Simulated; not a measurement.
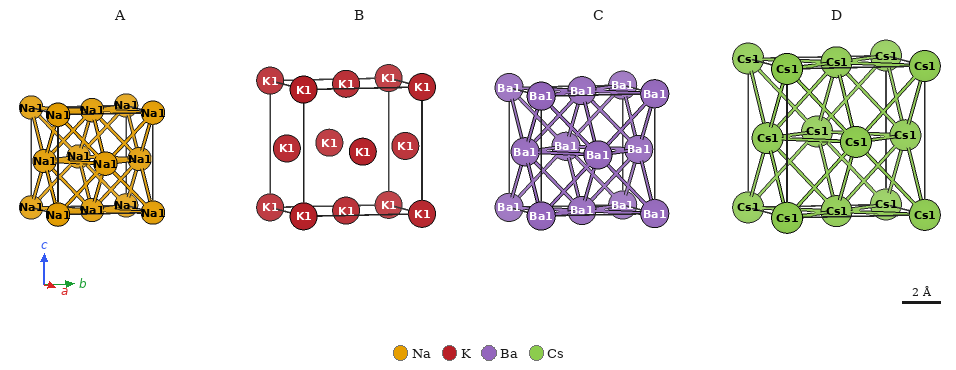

One structure type (space group I4/mmm for the parent) with different elements on its sites, each relaxed in cell and atoms to zero pressure (within 0.1 GPa). A ball-and-stick model of the conventional cell (4 times the calculation's cell), seen from a free direction. Lengths and directions refer to the drawn axes.

The calculation used DFT PBE, scalar-relativistic, plane waves, PAW. (plane-wave cutoff 420 eV; occupations gaussian; smearing width 0.1 eV; no spin polarisation) The k-mesh is chosen for each cell (16×16×16, 12×12×12, 14×14×14).

### Give the formulas, and rank the crystals by volume per atom, smallest first.

A = Na (37.2 Å³), C = Ba (63.8 Å³), B = K (73.5 Å³), D = Cs (116.8 Å³).

Cost: 4 of the runs behind this (PBE cell relaxation) took 12 to 31 s of wall time each, on 1 to 4 threads of Arm Neoverse V1 (where recorded). Some hosts were shared with other jobs. The program was a development build.
